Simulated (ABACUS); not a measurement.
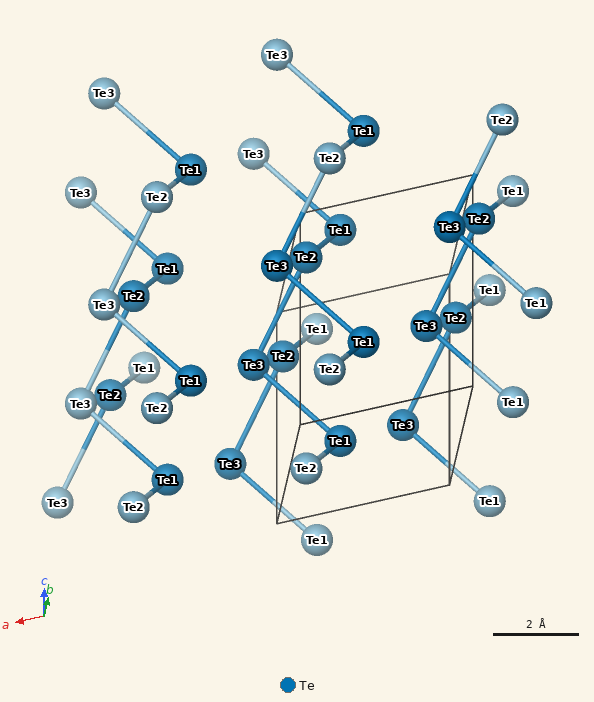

*The structure (ball-and-stick view of the cell of the calculation, repeated 2 × 2 × 1, seen at an oblique angle; neighbours outside the cell are drawn fainter; atoms are numbered from 1 in the order of the input).*

# Run report: Te, band-structure run

- system: Te (3 atoms in the cell)
- method: Kohn-Sham DFT of a periodic cell, HLE16, GBRV ultrasoft 1.5 PBE, no spin polarisation (ABACUS 3.10.1)

The structure derives from an entry of the Crystallography Open Database. It belongs to a series of runs on one base structure; here: bands on the converged density.

**What the program printed**
```
ABACUS v3.10.1

               Atomic-orbital Based Ab-initio Computation at UStc

 ------------------------------------------------------------------------------------

 READING GENERAL INFORMATION
                           global_out_dir = OUT.Te/
                           global_in_card = INPUT
                               pseudo_dir = ./
                              orbital_dir =
                                    DSIZE = 4
                                    GSIZE = 1

 READING UNITCELL INFORMATION
                                    ntype = 1
                  lattice constant (Bohr) = 1.88973
              lattice constant (Angstrom) = 1

 READING ATOM TYPE 1
                               atom label = Te
                      L=0, number of zeta = 1
                      L=1, number of zeta = 1
                      L=2, number of zeta = 1
             number of atom for this type = 3

                        TOTAL ATOM NUMBER = 3
DIRECT COORDINATES
    atom                   x                   y                   z     mag                  vx                  vy                  vz
taud_Te1            0.7310000000        0.7310000000        0.0000000000  0.0000        0.0000000000        0.0000000000        0.0000000000
taud_Te2            0.0000000000        0.2690000000        0.6666666667  0.0000        0.0000000000        0.0000000000        0.0000000000
taud_Te3            0.2690000000        0.0000000000        0.3333333333  0.0000        0.0000000000        0.0000000000        0.0000000000

                          Volume (Bohr^3) = 686.82
                             Volume (A^3) = 101.776

 Lattice vectors: (Cartesian coordinate: in unit of a_0)
               +4.454                  +0                  +0
               -2.227            +3.85728                  +0
                   +0                  +0              +5.924
 Reciprocal vectors: (Cartesian coordinate: in unit of 2 pi/a_0)
            +0.224517           +0.129625                  -0
                   -0            +0.25925                  -0
                   +0                  -0           +0.168805
 The esolver type has been set to : ksdft_pw

                PAO radial cut off (Bohr) = 10

 Read in pseudopotential file is te_pbe_v1.uspp.F.UPF
                     pseudopotential type = US
          exchange-correlation functional = PBE
                 nonlocal core correction = 1
                        valence electrons = 6
                                     lmax = 2
                           number of zeta = 2
                     number of projectors = 5
                           L of projector = 0
                           L of projector = 0
                           L of projector = 1
                           L of projector = 1
                           L of projector = 2
 XC functional updated to : GGA_XC_HLE16
          exchange-correlation functional = GGA_XC_HLE16
     initial pseudo atomic orbital number = 12

 SETUP THE ELECTRONS NUMBER
            electron number of element Te = 6
      total electron number of element Te = 18
            AUTOSET number of electrons:  = 18
                           occupied bands = 9
                                   NBANDS = 19
                                   NLOCAL = 27

 SETUP THE PLANE WAVE BASIS
 energy cutoff for charge/potential (unit:Ry) = 160
            fft grid for charge/potential = [ 36, 36, 45 ]
                        fft grid division = [ 1, 1, 1 ]
        big fft grid for charge/potential = [ 48, 48, 64 ]
                                     nbxx = 147456
                                     nrxx = 58320

 SETUP PLANE WAVES FOR CHARGE/POTENTIAL
                    number of plane waves = 23385
                         number of sticks = 769

 PARALLEL PW FOR CHARGE/POTENTIAL
     PROC   COLUMNS(POT)             PW
        1            769          23385
 --------------- sum -------------------
        1            769          23385
                            number of |g| = 1143
                                  max |g| = 14.4482
                                  min |g| = 0

 energy cutoff for dense charge/potential (unit:Ry) = 320
      fft grid for dense charge/potential = [ 48, 48, 64 ]
                                     nrxx = 147456

 SETUP PLANE WAVES FOR dense CHARGE/POTENTIAL
                    number of plane waves = 66321
                         number of sticks = 1555

 PARALLEL PW FOR dense CHARGE/POTENTIAL
     PROC   COLUMNS(POT)             PW
        1           1555          66321
 --------------- sum -------------------
        1           1555          66321
                            number of |g| = 2930
                                  max |g| = 28.941
                                  min |g| = 0

----------- Double Check Mixing Parameters Begin ------------
mixing_type: broyden
mixing_beta: 0.7
mixing_gg0: 1
mixing_gg0_min: 0.1
mixing_ndim: 8
----------- Double Check Mixing Parameters End ------------

 SETUP K-POINTS
                                    nspin = 1
                                   nkstot = 93
K-POINTS DIRECT COORDINATES
 KPOINTS    DIRECT_X    DIRECT_Y    DIRECT_Z  WEIGHT
       1  0.00000000  0.00000000  0.00000000  1.0000
       2  0.05000000  0.00000000  0.00000000  1.0000
       3  0.10000000  0.00000000  0.00000000  1.0000
       4  0.15000000  0.00000000  0.00000000  1.0000
       5  0.20000000  0.00000000  0.00000000  1.0000
       6  0.25000000  0.00000000  0.00000000  1.0000
       7  0.30000000  0.00000000  0.00000000  1.0000
       8  0.35000000  0.00000000  0.00000000  1.0000
       9  0.40000000  0.00000000  0.00000000  1.0000
      10  0.45000000  0.00000000  0.00000000  1.0000
      11  0.50000000  0.00000000  0.00000000  1.0000
      12  0.48333333  0.03333333  0.00000000  1.0000
      13  0.46666667  0.06666667  0.00000000  1.0000
      14  0.45000000  0.10000000  0.00000000  1.0000
      15  0.43333333  0.13333333  0.00000000  1.0000
      16  0.41666666  0.16666666  0.00000000  1.0000
      17  0.40000000  0.20000000  0.00000000  1.0000
      18  0.38333333  0.23333333  0.00000000  1.0000
      19  0.36666666  0.26666666  0.00000000  1.0000
      20  0.35000000  0.30000000  0.00000000  1.0000
      21  0.33333333  0.33333333  0.00000000  1.0000
      22  0.30000000  0.30000000  0.00000000  1.0000
      23  0.26666666  0.26666666  0.00000000  1.0000
      24  0.23333333  0.23333333  0.00000000  1.0000
      25  0.20000000  0.20000000  0.00000000  1.0000
      26  0.16666666  0.16666666  0.00000000  1.0000
      27  0.13333333  0.13333333  0.00000000  1.0000
      28  0.10000000  0.10000000  0.00000000  1.0000
      29  0.06666667  0.06666667  0.00000000  1.0000
      30  0.03333333  0.03333333  0.00000000  1.0000
[... 63 further k points ...]

           k-point number in this process = 24
       minimum distributed K point number = 23

[... K-POINTS CARTESIAN COORDINATES: 24 rows ...]

[... K-POINTS DIRECT COORDINATES: 24 rows ...]

 SETUP PLANE WAVES FOR WAVE FUNCTIONS
     energy cutoff for wavefunc (unit:Ry) = 40
              fft grid for wave functions = [ 36, 36, 45 ]
                    number of plane waves = 3631
                         number of sticks = 223

 PARALLEL PW FOR WAVE FUNCTIONS
     PROC   COLUMNS(POT)             PW
        1            223           3631
 --------------- sum -------------------
        1            223           3631

 SETUP NONLOCAL PSEUDOPOTENTIALS IN PLANE WAVE BASIS
 Te non-local projectors:
 projector 1 L=0
 projector 2 L=0
 projector 3 L=1
 projector 4 L=1
 projector 5 L=2
      TOTAL NUMBER OF NONLOCAL PROJECTORS = 39

 Init Non-Local PseudoPotential table :
 Init Non-Local-Pseudopotential done.

                                     npwx = 2957

 Make real space PAO into reciprocal space.
       max mesh points in Pseudopotential = 771
     dq(describe PAO in reciprocal space) = 0.01
                                    max q = 763

 number of pseudo atomic orbitals for Te is 2
WARNING: norm of atomic wavefunction # 2 of atomic type Te is 0.999973, renormalized

 -------------------------------------------
 NONSELF-CONSISTENT
 -------------------------------------------
                                 init_chg = file
 try to read charge from file
 Read in the charge density: OUT.Te//Te-CHARGE-DENSITY.restart

 PW ALGORITHM --------------- ION=   1  ELEC=   1--------------------------------
 k(1/93) Iter steps (avg)=20 threshold=1e-07
 k(2/93) Iter steps (avg)=17 threshold=1e-07
 k(3/93) Iter steps (avg)=21 threshold=1e-07
 k(4/93) Iter steps (avg)=20 threshold=1e-07
 k(5/93) Iter steps (avg)=23 threshold=1e-07
 k(6/93) Iter steps (avg)=20 threshold=1e-07
 k(7/93) Iter steps (avg)=25 threshold=1e-07
 k(8/93) Iter steps (avg)=26 threshold=1e-07
 k(9/93) Iter steps (avg)=32 threshold=1e-07
 k(10/93) Iter steps (avg)=30 threshold=1e-07
 k(11/93) Iter steps (avg)=30 threshold=1e-07
 k(12/93) Iter steps (avg)=31 threshold=1e-07
 k(13/93) Iter steps (avg)=36 threshold=1e-07
 k(14/93) Iter steps (avg)=37 threshold=1e-07
 k(15/93) Iter steps (avg)=33 threshold=1e-07
 k(16/93) Iter steps (avg)=31 threshold=1e-07
 k(17/93) Iter steps (avg)=28 threshold=1e-07
 k(18/93) Iter steps (avg)=31 threshold=1e-07
 k(19/93) Iter steps (avg)=34 threshold=1e-07
 k(20/93) Iter steps (avg)=36 threshold=1e-07
 k(21/93) Iter steps (avg)=22 threshold=1e-07
 k(22/93) Iter steps (avg)=34 threshold=1e-07
 k(23/93) Iter steps (avg)=31 threshold=1e-07
 k(24/93) Iter steps (avg)=26 threshold=1e-07
[... levels at 24 k points of this process ...]

 Density error is 0.00000000000
                          Error Threshold = 1.00000000000e-07
----------------------------------------------------------
     Energy           Rydberg                 eV
----------------------------------------------------------
 E_KohnSham     -89.0718846627       -1211.8851630118
 E_KS(sigma->0) -89.0718529031       -1211.8847308997
 E_Harris       -89.0718846627       -1211.8851630118
 E_band         -2.3141690421        -31.4858851073
 E_one_elec     10.0679319101        136.9812410537
 E_Hartree      3.8409537759         52.2588571068
 E_xc           -53.3660818888       -726.0827936229
 E_Ewald        -49.6146249406       -675.0416033253
 E_entropy(-TS) -0.0000635193        -0.0008642241
 E_descf        0.0000000000         0.0000000000
 E_exx          0.0000000000         0.0000000000
 E_Fermi        0.2943662910         4.0050588563
----------------------------------------------------------

 charge density convergence is achieved
 final etot is -1211.8851630 eV
 EFERMI = 4.0050588563 eV

 STATE ENERGY(eV) AND OCCUPATIONS    NSPIN == 1
 1/24 kpoint (Cartesian) = 0.0000 0.0000 0.0000 (2957 pws)
       1       -9.86454      0.0215054
       2       -6.78860      0.0215054
       3       -6.78859      0.0215054
       4       0.882200      0.0215054
       5        1.04253      0.0215054
       6        1.04253      0.0215054
       7        2.31283      0.0215054
       8        2.31284      0.0215054
       9        3.04014      0.0215054
      10        4.88302    5.08905e-10
      11        4.88303    5.08862e-10
      12        5.53364    1.13618e-15
      13        9.98234    2.59722e-54
      14        9.98234    2.59721e-54
      15        10.9849    5.08747e-63
      16        10.9849    5.08535e-63
      17        11.1108    4.10025e-64
      18        11.6698    5.71481e-69
      19        11.7083    2.64916e-69

 2/24 kpoint (Cartesian) = 0.011226 0.0064813 0.0000 (2945 pws)
       1       -9.84911      0.0215054
       2       -6.79449      0.0215054
       3       -6.78599      0.0215054
       4       0.734667      0.0215054
       5       0.946532      0.0215054
       6        1.03905      0.0215054
       7        2.35859      0.0215054
       8        2.45471      0.0215054
       9        3.07403      0.0215054
      10        4.82961    1.48123e-09
      11        4.87471    6.00926e-10
      12        5.50120    2.17373e-15
      13        9.98996    2.23002e-54
      14        10.0024    1.74000e-54
      15        10.9062    2.45323e-62
      16        10.9858    4.99879e-63
      17        11.1810    1.00742e-64
      18        11.7203    2.08151e-69
      19        11.7802    6.28361e-70

 3/24 kpoint (Cartesian) = 0.022452 0.012963 0.0000 (2935 pws)
       1       -9.80327      0.0215054
       2       -6.81357      0.0215054
       3       -6.77823      0.0215054
       4       0.420714      0.0215054
       5       0.753764      0.0215054
       6       0.978948      0.0215054
       7        2.46933      0.0215054
       8        2.71051      0.0215054
       9        3.15598      0.0215054
      10        4.71449    1.48089e-08
      11        4.85389    9.11438e-10
      12        5.43430    8.28462e-15
      13        9.90916    1.12240e-53
      14        10.0531    6.31389e-55
      15        10.8505    7.48240e-62
      16        11.0340    1.90497e-63
      17        11.3538    3.18069e-66
      18        11.9174    4.04534e-71
      19        12.0234    4.85563e-72

 4/24 kpoint (Cartesian) = 0.033678 0.019444 0.0000 (2927 pws)
       1       -9.72841      0.0215054
       2       -6.84948      0.0215054
       3       -6.76554      0.0215054
       4      0.0819218      0.0215054
       5       0.533318      0.0215054
       6       0.870511      0.0215054
       7        2.59492      0.0215054
       8        2.89350      0.0215054
       9        3.16433      0.0215054
      10        4.70218    1.89403e-08
      11        4.83128    1.43250e-09
      12        5.37962    2.47298e-14
      13        9.65176    1.93173e-51
      14        10.1468    9.69192e-56
      15        10.9371    1.32271e-62
      16        11.1579    1.59940e-64
      17        11.7198    2.10585e-69
      18        12.2292    7.91951e-74
      19        12.4329    1.34527e-75

 5/24 kpoint (Cartesian) = 0.044903 0.025925 0.0000 (2935 pws)
       1       -9.62709      0.0215054
       2       -6.90671      0.0215054
       3       -6.74860      0.0215054
       4      -0.216188      0.0215054
       5       0.311015      0.0215054
       6       0.742206      0.0215054
       7        2.67440      0.0215054
       8        2.96583      0.0215054
       9        2.99180      0.0215054
      10        4.80440    2.45244e-09
      11        4.90123    3.53562e-10
      12        5.39837    1.69970e-14
      13        9.32110    1.43885e-48
      14        10.3104    3.67197e-57
      15        11.0979    5.30268e-64
      16        11.4255    7.58258e-67
      17        12.2116    1.12667e-73
      18        12.6497    1.76408e-77
      19        12.9466    4.64747e-80

 6/24 kpoint (Cartesian) = 0.056129 0.032406 0.0000 (2941 pws)
       1       -9.50345      0.0215054
       2       -6.98833      0.0215054
       3       -6.72865      0.0215054
       4      -0.446242      0.0215054
       5       0.104229      0.0215054
       6       0.615632      0.0215054
       7        2.45836      0.0215054
       8        2.87291      0.0215054
       9        3.03170      0.0215054
      10        4.80110    2.61930e-09
      11        5.02723    2.84504e-11
      12        5.65375    1.02841e-16
      13        8.99666    9.46257e-46
      14        10.5661    2.20826e-59
      15        11.3394    4.24203e-66
      16        11.8030    3.98597e-70
      17        12.7384    2.98902e-78
      18        13.1735    4.97157e-82
      19        13.5240    4.49079e-85

[... levels at 18 further k points ...]

 --------------------------------------------
 !FINAL_ETOT_IS -1211.885163011778 eV
 --------------------------------------------

 Output bands in file: OUT.Te/BANDS_1.dat
```

**Standard output**
```
ABACUS v3.10.1

               Atomic-orbital Based Ab-initio Computation at UStc

 dft_functional readin is: GGA_XC_HLE16
 dft_functional in pseudopot file is: PBE
 Please make sure this is what you need
 UNIFORM GRID DIM        : 36 * 36 * 45
 UNIFORM GRID DIM(BIG)   : 48 * 48 * 64
 UNIFORM GRID DIM(DENSE) : 48 * 48 * 64
func,idGGA_XC_HLE16 545
 ---------------------------------------------------------
 ---------------------------------------------------------
 SPIN    KPOINTS         PROCESSORS  THREADS
 1       93              4           4
 ---------------------------------------------------------
 Use plane wave basis
 ---------------------------------------------------------
 ELEMENT NATOM       XC
 Te      3
 ---------------------------------------------------------
 Initial plane wave basis and FFT box
 ---------------------------------------------------------
 -------------------------------------------
 NONSELF-CONSISTENT :
 -------------------------------------------
 START CHARGE      : file
 ITER       ETOT/eV          EDIFF/eV         DRHO     TIME/s
 DA1     -1.21188516e+03   0.00000000e+00   0.0000e+00   4.92
```

The run was set up as follows.

**Input**
```
INPUT_PARAMETERS
suffix              Te
calculation         nscf
basis_type          pw
pseudo_dir          ./
symmetry            -1
dft_functional      GGA_XC_HLE16
ecutwfc             40.0
pseudo_rcut         10
nspin               1
nbands              19
ks_solver           dav
smearing_method     fd
smearing_sigma      0.00367493
scf_thr             1e-08
scf_nmax            100
mixing_type         broyden
mixing_beta         0.7
ecutrho             320.0
init_chg            file
pw_diag_thr         1e-07
out_band            1
kpar                4
```

**File STRU**
```
ATOMIC_SPECIES
Te 127.6000 te_pbe_v1.uspp.F.UPF

LATTICE_CONSTANT
1.8897261246

LATTICE_VECTORS
4.4540000000 0.0000000000 0.0000000000
-2.2270000000 3.8572771485 0.0000000000
0.0000000000 0.0000000000 5.9240000000

ATOMIC_POSITIONS
Direct

Te
0.0
3
0.7310000000 0.7310000000 0.0000000000 1 1 1
0.0000000000 0.2690000000 0.6666666667 1 1 1
0.2690000000 0.0000000000 0.3333333333 1 1 1
```

**File KPT**
```
K_POINTS
12
Line
0.00000000 0.00000000 0.00000000 10 // G
0.50000000 0.00000000 0.00000000 10 // M
0.33333333 0.33333333 0.00000000 10 // K
0.00000000 0.00000000 0.00000000 10 // G
0.00000000 0.00000000 0.50000000 10 // A
0.50000000 0.00000000 0.50000000 10 // L
0.33333333 0.33333333 0.50000000 10 // H
0.00000000 0.00000000 0.50000000 1 // A
0.50000000 0.00000000 0.50000000 10 // L
0.50000000 0.00000000 0.00000000 1 // M
0.33333333 0.33333333 0.00000000 10 // K
0.33333333 0.33333333 0.50000000 1 // H
```

Command:
```bash
OMP_NUM_THREADS=1 mpirun -np 4 abacus > log
```

**Key numbers**

| quantity | value |
| --- | --- |
| outcome | converged |
| space group (tolerance 0.01 Å) | P3₁21 (152) |
| electrons treated | 18 |
| Fermi energy of the self-consistent step | 3.986 eV |
| gap on the band path | 0.41 eV |
| hardware | 4 threads of AMD EPYC (Zen 5), 16 GiB of memory available, shared host |
| wall time | 5.8 s (CPU time 23 s) |
| peak memory | 0.88 GiB |
